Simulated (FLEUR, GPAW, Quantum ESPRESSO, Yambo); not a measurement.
Misses of the computed band gap against measured values for 6 crystals, in order of the measured value (0.19 to 6.40 eV). Calculated with FLEUR, GPAW, Quantum ESPRESSO, Yambo for static lattices; spin-orbit coupling is off unless named.

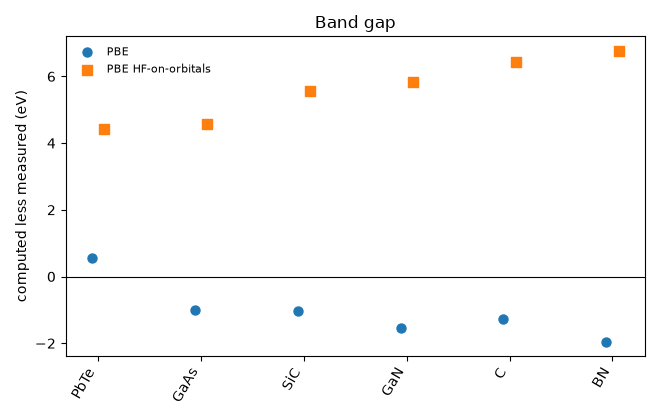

**Which level lies closest to the measurements, and where is the worst miss?**

PBE lies closest. Mean absolute errors: PBE 1.23, PBE HF-on-orbitals 5.59 eV; mean signed errors: PBE -1.04, PBE HF-on-orbitals +5.59. The worst miss is PBE HF-on-orbitals on BN (+6.76). Measured values are compiled from printed reference works.

Quantum ESPRESSO was version 7.5.
